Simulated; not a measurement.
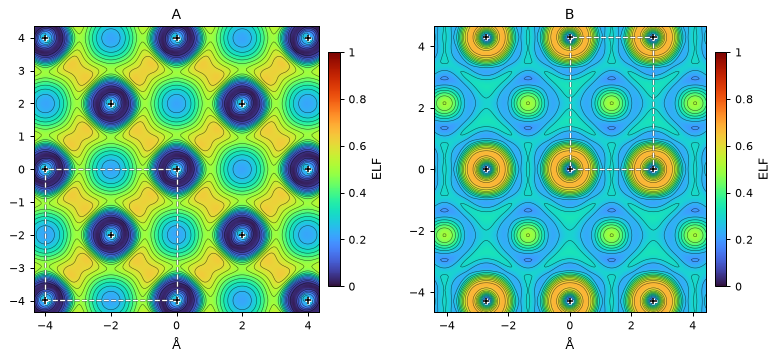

The ELF of 2 systems, each on a plane through atoms (crosses mark nuclei in the plane).

Level of theory: DFT PBE, scalar-relativistic, plane waves, PAW.

System 1: Ru, the (100) plane of the conventional cell. Space group P6₃/mmc; computed without spin polarisation.

```xyz
2
Lattice="2.7200 0.0000 0.0000 -1.3600 2.3556 0.0000 0.0000 0.0000 4.2968" Properties=species:S:1:pos:R:3 pbc="T T T"
Ru    0.0000    1.5704    1.0742
Ru    1.3600    0.7852    3.2226
```

System 2: Al, the (010) plane of the conventional cell. Space group Fm-3m; a cell that goes back to a database of computed crystals (as listed there, or changed since), not necessarily the ambient phase; computed pressure about 3 GPa in this cell; computed without spin polarisation.

```
Al
1.0
     3.99288    0.00000    0.00000
     0.00000    3.99288    0.00000
     0.00000    0.00000    3.99288
Al
4
Direct
  0.00000 0.00000 0.00000
  0.50000 0.50000 0.00000
  0.50000 0.00000 0.50000
  0.00000 0.50000 0.50000
```

> Which map belongs to which system?

Panel A is system 2, Al: the plane holds Al. Al–Al (2.82 Å): the ELF peaks at about 0.65 between the atoms. Panel B is system 1, Ru: the plane holds Ru. Ru–Ru (2.72 Å): the ELF is about 0.30 at the midpoint.

Time and hardware: of two timed runs behind this, the shorter took 2.9 s of wall time and the longer 48 s, on one thread of AMD EPYC 7R43 (Zen 3) or Intel Xeon 6975P-C (Granite Rapids). Among them: PBE single point, 48 s. The hosts were shared, so the times are rough. The program was a development build.
